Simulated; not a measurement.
**Geometry relaxation of Ti4AlN3 (part 1 of 2)**

- system: Ti4AlN3 (16 atoms in the cell)
- method: DFT, PBE, plane-wave PAW, default files, scalar-relativistic, frozen cores, no spin polarisation

Its volume is 0.98 times that of the source entry. It belongs to a series of runs on one base structure; here: volume scaled by 0.98, ions relaxed.

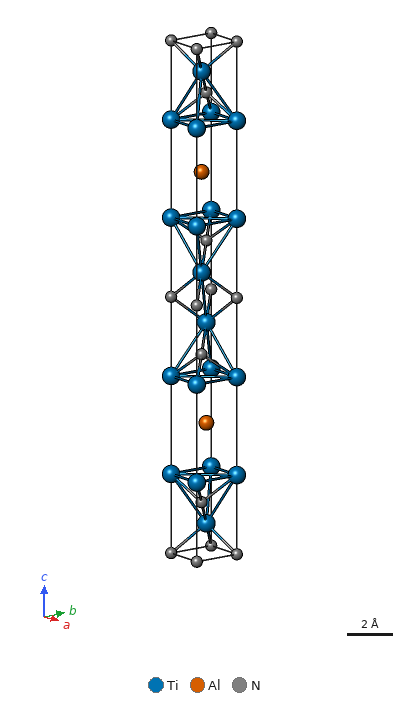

*The starting structure (ball-and-stick view of the cell of the calculation, seen slightly off an axis).*

**Input file**
```yaml
crystal:
  lattice:
    - [2.9709247169, 0.0, 0.0]
    - [-1.4854623584, 2.5728962776, 0.0]
    - [0.0, 0.0, 23.2389751345]
  atoms:
    - { symbol: Ti, position: [0.0, 0.0, 0.1544050736] }
    - { symbol: Ti, position: [0.0, 0.0, 0.6544050736] }
    - { symbol: Ti, position: [0.0, 0.0, 0.3455949264] }
    - { symbol: Ti, position: [0.0, 0.0, 0.8455949264] }
    - { symbol: Ti, position: [0.3333333333, 0.6666666667, 0.0539095149] }
    - { symbol: Ti, position: [0.6666666667, 0.3333333333, 0.5539095149] }
    - { symbol: Ti, position: [0.3333333333, 0.6666666667, 0.4460904851] }
    - { symbol: Ti, position: [0.6666666667, 0.3333333333, 0.9460904851] }
    - { symbol: Al, position: [0.3333333333, 0.6666666667, 0.25] }
    - { symbol: Al, position: [0.6666666667, 0.3333333333, 0.75] }
    - { symbol: "N", position: [0.0, 0.0, 0.0] }
    - { symbol: "N", position: [0.0, 0.0, 0.5] }
    - { symbol: "N", position: [0.6666666667, 0.3333333333, 0.1057012216] }
    - { symbol: "N", position: [0.3333333333, 0.6666666667, 0.6057012216] }
    - { symbol: "N", position: [0.6666666667, 0.3333333333, 0.3942987784] }
    - { symbol: "N", position: [0.3333333333, 0.6666666667, 0.8942987784] }
kpoints:
  mp_grid: { grid: [14, 14, 2] }
scf:
  occupations: { method: fermi_dirac, width: 0.05 }
hamiltonian:
  xc: pbe
  pseudopotentials: { kind: paw, frozen_core: stored }
output:
  forces: true
  stress: true
  populations: true
  efg: { quadrupole_moments_barn: { Ti: 0.247, Al: 0.1466, "N": 0.02044 } }
  write_density: true
  write_potential: true
  elf: true
  volumetric_format: npy
relax:
  f_tol: 0.02
  max_steps: 60
```

Machine: 4 threads of AMD EPYC (Zen 5), 64 GiB of memory available, shared host.

Launch command:
```bash
dft run input.yaml --threads 4 --pin off --max-ram 8192MiB --backend cpu --events-out ev --progress --plain --runs-dir out
```

**Output**
```
Warning: output.stress: scf.convergence.dr2_threshold = 1e-7 eV (the SCF's general default) is looser than the 1.6e-9 eV advised for a printed stress (1e-10 eV for each atom of the cell: 16). What an SCF threshold leaves in a stress goes as its square root, and in the free energy as the threshold itself, and one threshold admits the most on a small cell: of the crystals measured, under no hybrid functional and no lock of the moments, on runs that ended without the residual-converged pass, on stresses that held no estimate of that error, the worst erred by over 100 MPa in a component at 1e-7 eV an atom and by under 5 at 1e-10. Every solve of this run answers to scf.convergence.dr2_threshold, and the tensor of one is reported: a single SCF on the reported geometry and on this run's grids (its basis.xc_grid and basis.ecutrho_ratio typed), with scf.convergence.dr2_threshold at 1.6e-9 eV or tighter, prints it and tightens no other solve. Else set scf.convergence.dr2_threshold to 1.6e-9 eV or tighter. The threshold is an SCF's pass mark: one that does not reach it within its budget of iterations ends unconverged, or closes short of it on a stop that the run arms, and scf.convergence.dr2_threshold's page says what that costs each kind of run
Engine: dft, x86_64-unknown-linux-gnu
Pseudopotentials: kind: paw
Pseudopotential: Ti, paw, valence charge 12, recommended cutoff 420 eV (normal), Ti.paw
Pseudopotential: Al, paw, valence charge 3, recommended cutoff 420 eV (normal), Al.paw
Pseudopotential: N, paw, valence charge 5, recommended cutoff 420 eV (normal), N.paw
Functional definition: PBE
  parameter kappa = 0.804
  parameter beta = 0.06672455060314922
  exchange = pbe_x(kappa = kappa, mu = beta*pi^2/3)
  correlation = pbe_c(beta = beta)
Crystal: 16 atoms, lattice volume = 177.636 Å³
Basis set: ecut = 420 eV, 3401 PW (Γ), exchange–correlation on 40×40×320 points (8 copies of the dense FFT grid, shifted against one another)
Bands: 82, of which v1, the nominal top of the filled ones, is band 66 counted from 1 (65 counted from 0)
Symmetry: 24 space group operations
Space group: P63/mmc (ITA 194), of the structure as read, at distance tolerance 5.6e-5 Å
k-points: 48 of 392
Non-local potential: Ti, projectors of the file, l = 0: 3, l = 1: 2, l = 2: 3, l = 3: 1
Non-local potential: Al, projectors of the file, l = 0: 2, l = 1: 2, l = 2: 1
Non-local potential: N, projectors of the file, l = 0: 2, l = 1: 2, l = 2: 1
PAW form: soft (Blöchl's): semilocal exchange-correlation on the pseudo side does not see the compensation charge
PAW one-centre angular grid: Ti, 590 points (default); XC on 64 Gauss nodes
PAW one-centre angular grid: Al, 110 points (default); XC on 64 Gauss nodes
PAW one-centre angular grid: N, 110 points (default); XC on 64 Gauss nodes
Initial density: superposition of atomic densities (neutral atoms: chi_scale 0, normalization atom), corrected by the library's trained network
Initial wavefunctions: pseudopotential atomic-orbital guess
Functional: x = pbe(κ = 0.804, μ = 0.2195149727645171), c = pbe(β = 0.06672455060314922)
SCF iter   1: F=—  HF=-23399.824224 eV  |F-HF|=—  |Δ(HF+E_count)|=         —  Δρ=3.29e-3  dr2=1.08e-1  ethr=1.77e-3  ⟨swp⟩=5.0  Hψ=15009  notcnv=0
preconditioner: auto → Kerker (q_TF=auto, 2.597 Å⁻¹)  [metal: Δε(μ)=0.043 eV  Ē_g=7.699 eV  σ=0.050 eV  W_gap=0.21  n_scr=60 (ndim 8)  ℏωp=23.0 eV  f_vac=0.000  D(μ)=2.84/eV (n_scr^D=12)]
SCF iter   2: F=—  HF=-23399.822488 eV  |F-HF|=—  |Δ(HF+E_count)|=   1.74e-3  Δρ=1.41e-3  dr2=2.36e-2  ethr=8.20e-5  ⟨swp⟩=1.2  Hψ=4584  notcnv=0  defer=9
SCF iter   3: F=—  HF=-23399.822283 eV  |F-HF|=—  |Δ(HF+E_count)|=   2.04e-4  Δρ=4.12e-4  dr2=3.51e-3  ethr=1.79e-5  ⟨swp⟩=1.2  Hψ=3782  notcnv=0  defer=9
SCF iter   4: F=—  HF=-23399.822164 eV  |F-HF|=—  |Δ(HF+E_count)|=   1.19e-4  Δρ=1.39e-4  dr2=2.80e-4  ethr=2.66e-6  ⟨swp⟩=1.6  Hψ=3917  notcnv=0  defer=9
SCF iter   5: F=—  HF=-23399.822146 eV  |F-HF|=—  |Δ(HF+E_count)|=   1.82e-5  Δρ=7.13e-5  dr2=2.00e-5  ethr=2.12e-7  ⟨swp⟩=2.0  Hψ=4327  notcnv=0  defer=9
SCF iter   6: F=-23399.822140 eV  HF=-23399.822144 eV  |F-HF|=4.27e-6  |Δ(HF+E_count)|=   1.56e-6  Δρ=1.78e-5  dr2=4.58e-6  ethr=7.58e-9  ⟨swp⟩=9.8  Hψ=28262  notcnv=0
SCF 1 converged in 6 iterations: F = -23399.822140 eV  dr2 = 4.58e-6
  greatest PAW one-centre occupation: 0.999 electrons in one spin orbital (limit 2), on the Ti atom at site 7 (counted from 0), in its partial waves of l = 0
relax step   1: F+E_penalty+E_count = -23399.82214021 eV  Δ(F+E_penalty+E_count) = +0.000e0 eV  max|allowed force component| = 1.697e-1 eV/Å  Δτ_max = 0.0000 Å  (6 SCF iters, dr2 threshold 1.00e-5 eV, accepted)
Initial density: handed on by an earlier stage of this run
Initial wavefunctions: those handed on with the density
iter 1 solved again at ethr=6.97e-5 eV; its pass at ethr=3.10e-3 eV (dr2=9.19e-2 eV) is discarded
SCF iter   1: F=—  HF=-23399.831487 eV  |F-HF|=—  |Δ(HF+E_count)|=         —  Δρ=2.26e-3  dr2=9.41e-2  ethr=6.97e-5  ⟨swp⟩=1.1  Hψ=9648  notcnv=0  defer=160
preconditioner: auto → Kerker (q_TF=auto, 2.597 Å⁻¹)  [metal: Δε(μ)=0.054 eV  Ē_g=7.677 eV  σ=0.050 eV  W_gap=0.25  n_scr=60 (ndim 8)  ℏωp=23.0 eV  f_vac=0.000  D(μ)=2.60/eV (n_scr^D=12)]
SCF iter   2: F=—  HF=-23399.828303 eV  |F-HF|=—  |Δ(HF+E_count)|=   3.18e-3  Δρ=1.24e-3  dr2=4.42e-2  ethr=6.97e-5  ⟨swp⟩=1.0  Hψ=3772  notcnv=0  defer=160
SCF iter   3: F=—  HF=-23399.825565 eV  |F-HF|=—  |Δ(HF+E_count)|=   2.74e-3  Δρ=3.15e-4  dr2=2.01e-3  ethr=3.35e-5  ⟨swp⟩=1.6  Hψ=3865  notcnv=0  defer=160
SCF iter   4: F=—  HF=-23399.825408 eV  |F-HF|=—  |Δ(HF+E_count)|=   1.57e-4  Δρ=1.28e-4  dr2=6.01e-5  ethr=1.52e-6  ⟨swp⟩=2.0  Hψ=4176  notcnv=0  defer=160
SCF iter   5: F=—  HF=-23399.825443 eV  |F-HF|=—  |Δ(HF+E_count)|=   3.52e-5  Δρ=3.96e-5  dr2=5.45e-6  ethr=4.55e-8  ⟨swp⟩=2.0  Hψ=5179  notcnv=0  defer=162
SCF iter   6: F=-23399.825442 eV  HF=-23399.825442 eV  |F-HF|=6.43e-7  |Δ(HF+E_count)|=   5.67e-7  Δρ=1.29e-5  dr2=7.73e-7  ethr=1.36e-9  ⟨swp⟩=9.5  Hψ=27763  notcnv=0
SCF 2 converged in 6 iterations: F = -23399.825442 eV  dr2 = 7.73e-7
relax step   2: F+E_penalty+E_count = -23399.82544181 eV  Δ(F+E_penalty+E_count) = -3.302e-3 eV  max|allowed force component| = 3.649e-2 eV/Å  Δτ_max = 0.0162 Å  (6 SCF iters, dr2 threshold 1.80e-6 eV, accepted)
SCF iter   1: F=—  HF=-23399.826117 eV  |F-HF|=—  |Δ(HF+E_count)|=         —  Δρ=4.86e-4  dr2=3.59e-3  ethr=5.75e-5  ⟨swp⟩=1.7  Hψ=5147  notcnv=0  defer=145
preconditioner: auto → Kerker (q_TF=auto, 2.597 Å⁻¹)  [metal: Δε(μ)=0.048 eV  Ē_g=7.686 eV  σ=0.050 eV  W_gap=0.23  n_scr=60 (ndim 8)  ℏωp=23.0 eV  f_vac=0.000  D(μ)=2.68/eV (n_scr^D=12)]
SCF iter   2: F=—  HF=-23399.826031 eV  |F-HF|=—  |Δ(HF+E_count)|=   8.62e-5  Δρ=2.62e-4  dr2=1.67e-3  ethr=2.72e-6  ⟨swp⟩=1.2  Hψ=4570  notcnv=0  defer=144
SCF iter   3: F=—  HF=-23399.825922 eV  |F-HF|=—  |Δ(HF+E_count)|=   1.08e-4  Δρ=9.53e-5  dr2=1.29e-4  ethr=1.27e-6  ⟨swp⟩=1.7  Hψ=3946  notcnv=0  defer=144
SCF iter   4: F=—  HF=-23399.825908 eV  |F-HF|=—  |Δ(HF+E_count)|=   1.46e-5  Δρ=3.60e-5  dr2=5.18e-6  ethr=9.81e-8  ⟨swp⟩=2.0  Hψ=4359  notcnv=0  defer=144
SCF iter   5: F=—  HF=-23399.825943 eV  |F-HF|=—  |Δ(HF+E_count)|=   3.53e-5  Δρ=1.17e-5  dr2=5.32e-7  ethr=3.93e-9  ⟨swp⟩=2.0  Hψ=5079  notcnv=0  defer=144
SCF iter   6: F=-23399.825943 eV  HF=-23399.825943 eV  |F-HF|=4.37e-8  |Δ(HF+E_count)|=   5.76e-8  Δρ=3.37e-6  dr2=5.62e-8  ethr=7.58e-11  ⟨swp⟩=8.6  Hψ=20899  notcnv=0
SCF 3 converged in 6 iterations: F = -23399.825943 eV  dr2 = 5.62e-8
  greatest PAW one-centre occupation: 0.999 electrons in one spin orbital (limit 2), on the Ti atom at site 6 (counted from 0), in its partial waves of l = 0
relax step   3: F+E_penalty+E_count = -23399.82594298 eV  Δ(F+E_penalty+E_count) = -5.012e-4 eV  max|allowed force component| = 1.985e-2 eV/Å  Δτ_max = 0.0040 Å  (6 SCF iters, accepted)
```

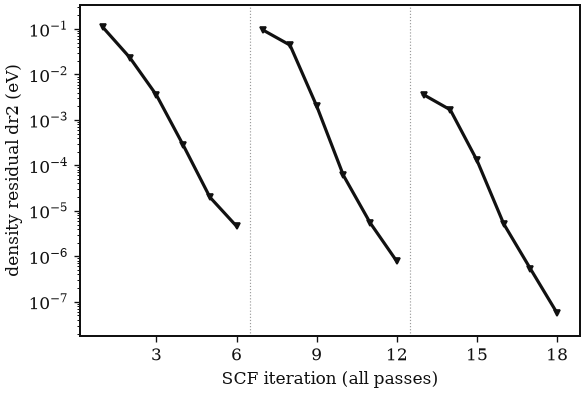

*Convergence of the self-consistent field: density residual dr2 against the SCF iteration. The dotted lines part the SCF passes of the relaxation: geometry steps, rejected trials and re-solves on a re-selected basis.*

The passes take 6, 6 and 6 iterations.

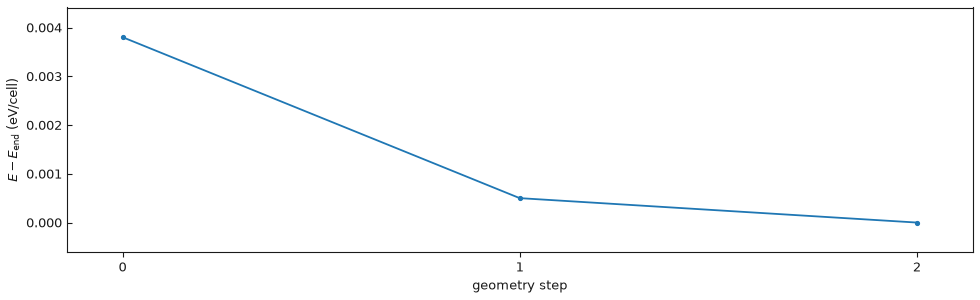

*Progress of the relaxation, step by step (the first geometry is step 0 here and step 1 in the log).*

After 2 geometry steps the energy has fallen by 3.8 meV per cell of the calculation. The largest force component goes from 0.17 to 0.02 eV/Å. The largest moves, 0.012 Å, are those of Ti1, Ti2, Ti3 and Ti4. Largest moves by element: Ti 0.012 Å, N 0.007 Å. Al stays in place. The lattice vectors keep their values. Among the contacts that change: Ti1–Ti5 2.898 → 2.905 Å, Ti5–Ti8 3.036 → 3.041 Å. The space group stays P6_3/mmc (No. 194). (Atoms are counted from 1 in the order of the input.)

```
NSCF: frozen V_eff on 48 k-points
the band table was solved once a step of the walk had ended and its energy, with any forces and stress, was formed, with the checks that follow a solve (17596 applications of the Hamiltonian). They found nothing against the state; the energy, forces and stress were not computed again (output.eigenvalues in the input reference)
SCF converged after 6 iterations
Free energy (F): -23399.825943 eV
Harris-Foulkes:  -23399.825943 eV  (|F-HF|=4.37e-8)
Internal energy: -23399.802787 eV  (E = F + TS)
E sigma→0 (E₀):  -23399.814365 eV
Entropy (-TS):   -0.023156 eV (-1.447 meV/atom)
Fermi energy:    15.007859 eV
--- Per-component energies (eV) ---
  E_band       = -972.759049
  E_kinetic    = 3040.965540
  E_local      = -12839.104709  (includes V_loc(G=0)·N_el)
  E_nonlocal   = 345.342321
  E_hartree    = 5740.011278
  E_xc         = -1237.174354
  E_vxc        = -1515.915808  (∫ρ·V_xc dr)
  E_paw        = -10076.315771  (= ΣΔE_a)
  E_vpaw       = -1484.053015  (= ΣTr[D̂ρ^β])
  E_aug_tail   = 0.001356  (compensation charges beyond the density's cutoff)
  E_ewald      = -8373.528448
  E_smearing   = -0.023156  (= −TS)
  E_closure    = 0.000000  (closes the sum)
  Σ components = -23399.825943   (vs F -23399.825943, Δ=0.00e0)
--- Forces (eV/Å), atoms counted from 1 ---
  atom   1  Ti     0.00000000    -0.00000000     0.01140822
  atom   2  Ti    -0.00000000    -0.00000000     0.01140822
  atom   3  Ti     0.00000000     0.00000000    -0.01140822
  atom   4  Ti    -0.00000000     0.00000000    -0.01140822
  atom   5  Ti    -0.00000000     0.00000000     0.00400092
  atom   6  Ti     0.00000000     0.00000000     0.00400092
  atom   7  Ti    -0.00000000    -0.00000000    -0.00400092
  atom   8  Ti     0.00000000     0.00000000    -0.00400092
  atom   9  Al    -0.00000000    -0.00000000    -0.00000000
  atom  10  Al     0.00000000     0.00000000     0.00000000
  atom  11  N     -0.00000000     0.00000000     0.00000000
  atom  12  N     -0.00000000     0.00000000     0.00000000
  atom  13  N     -0.00000000    -0.00000000    -0.01985313
  atom  14  N      0.00000000     0.00000000    -0.01985313
  atom  15  N     -0.00000000    -0.00000000     0.01985313
  atom  16  N      0.00000000     0.00000000     0.01985313
  max |Σ_I F_I| component: 3.24e-17 eV/Å
--- Stress (GPa, compression-positive) ---
        4.968670      -0.000000      -0.000000
       -0.000000       4.968670      -0.000000
       -0.000000      -0.000000       5.434607
  P = ⅓ Tr σ = 5.1240 GPa (51.240 kbar)
--- PAW observables at the nuclei: V_zz in 10²¹ V/m², potentials from the cell's mean, atoms counted from 1 ---
  atom   1  Ti V_zz =    +1.526975   η = 0.0000   by run symmetry: allowed   C_q = +9.1198 MHz
            electrostatic potential = -2533.128593 V   contact ρ = none
  atom   2  Ti V_zz =    +1.526975   η = 0.0000   by run symmetry: allowed   C_q = +9.1198 MHz
            electrostatic potential = -2533.128593 V   contact ρ = none
  atom   3  Ti V_zz =    +1.526975   η = 0.0000   by run symmetry: allowed   C_q = +9.1198 MHz
            electrostatic potential = -2533.128593 V   contact ρ = none
  atom   4  Ti V_zz =    +1.526975   η = 0.0000   by run symmetry: allowed   C_q = +9.1198 MHz
            electrostatic potential = -2533.128593 V   contact ρ = none
  atom   5  Ti V_zz =    -0.503618   η = 0.0000   by run symmetry: allowed   C_q = -3.0078 MHz
            electrostatic potential = -2532.434384 V   contact ρ = none
  atom   6  Ti V_zz =    -0.503618   η = 0.0000   by run symmetry: allowed   C_q = -3.0078 MHz
            electrostatic potential = -2532.434384 V   contact ρ = none
  atom   7  Ti V_zz =    -0.503618   η = 0.0000   by run symmetry: allowed   C_q = -3.0078 MHz
            electrostatic potential = -2532.434384 V   contact ρ = none
  atom   8  Ti V_zz =    -0.503618   η = 0.0000   by run symmetry: allowed   C_q = -3.0078 MHz
            electrostatic potential = -2532.434384 V   contact ρ = none
  atom   9  Al V_zz =    -4.084342   η = 0.0000   by run symmetry: allowed   C_q = -14.4781 MHz
            electrostatic potential = -1236.404140 V   contact ρ = none
  atom  10  Al V_zz =    -4.084342   η = 0.0000   by run symmetry: allowed   C_q = -14.4781 MHz
            electrostatic potential = -1236.404140 V   contact ρ = none
  atom  11  N  V_zz =    -0.311430   η = 0.0000   by run symmetry: allowed   C_q = -0.1539 MHz
            electrostatic potential = -520.287185 V   contact ρ = none
  atom  12  N  V_zz =    -0.311430   η = 0.0000   by run symmetry: allowed   C_q = -0.1539 MHz
            electrostatic potential = -520.287185 V   contact ρ = none
  atom  13  N  V_zz =    +0.160165   η = 0.0000   by run symmetry: allowed   C_q = +0.0792 MHz
            electrostatic potential = -520.103266 V   contact ρ = none
  atom  14  N  V_zz =    +0.160165   η = 0.0000   by run symmetry: allowed   C_q = +0.0792 MHz
            electrostatic potential = -520.103266 V   contact ρ = none
  atom  15  N  V_zz =    +0.160165   η = 0.0000   by run symmetry: allowed   C_q = +0.0792 MHz
            electrostatic potential = -520.103266 V   contact ρ = none
  atom  16  N  V_zz =    +0.160165   η = 0.0000   by run symmetry: allowed   C_q = +0.0792 MHz
            electrostatic potential = -520.103266 V   contact ρ = none
--- Band table (eV; the first three rows and the last of 48) ---
  k-point 0: bands = ["-42.7369", "-42.7369", "-42.6953", "-42.6953", "-41.9426", "-41.9425", "-41.9425", "-41.9424", "-19.2758", "-19.2757", "-19.0005", "-19.0002", "-18.7826", "-18.7826", "-18.7826", "-18.7826", "-18.7608", "-18.7608", "-18.7608", "-18.7608", "-18.2762", "-18.2726", "-18.2527", "-18.2493", "-17.9956", "-17.9956", "-17.9956", "-17.9956", "-17.9955", "-17.9955", "-17.9955", "-17.9955", "-1.8587", "-1.8564", "-1.1196", "-1.1136", "-0.1206", "-0.1160", "6.4314", "6.5511", "7.2818", "7.6400", "8.5490", "9.0055", "9.7728", "9.7728", "9.7730", "9.7730", "10.4216", "10.4216", "10.4224", "10.4224", "10.7119", "11.2456", "12.0015", "12.0015", "12.0025", "12.0025", "12.3975", "12.8895", "14.4021", "14.6110", "14.7240", "14.7240", "14.7271", "14.7271", "15.4591", "15.4591", "15.4708", "15.4708", "15.4778", "15.5414", "15.9088", "15.9088", "15.9176", "15.9176", "16.5090", "16.5935", "16.6417", "16.6417", "16.6848", "16.6848"]
  k-point 1: bands = ["-42.7369", "-42.7369", "-42.6953", "-42.6953", "-41.9426", "-41.9426", "-41.9425", "-41.9425", "-19.2758", "-19.2758", "-19.0003", "-19.0003", "-18.7826", "-18.7826", "-18.7826", "-18.7826", "-18.7608", "-18.7608", "-18.7608", "-18.7608", "-18.2745", "-18.2745", "-18.2509", "-18.2509", "-17.9956", "-17.9956", "-17.9956", "-17.9956", "-17.9955", "-17.9955", "-17.9955", "-17.9955", "-1.8575", "-1.8575", "-1.1166", "-1.1166", "-0.1183", "-0.1183", "6.4843", "6.4843", "7.4484", "7.4484", "8.7853", "8.7853", "9.7730", "9.7730", "9.7730", "9.7730", "10.4220", "10.4220", "10.4220", "10.4220", "10.9641", "10.9641", "12.0020", "12.0020", "12.0020", "12.0020", "12.6620", "12.6620", "14.5126", "14.5126", "14.7255", "14.7255", "14.7255", "14.7255", "15.4649", "15.4649", "15.4649", "15.4649", "15.5107", "15.5107", "15.9132", "15.9132", "15.9132", "15.9132", "16.5492", "16.5492", "16.6622", "16.6622", "16.6622", "16.6622"]
```

Timing: the run behind this (16 atoms in its input) took 11 s on 4 threads of AMD EPYC 9R45 (Zen 5). The machine was shared, so the time is rough. The program was a development build.
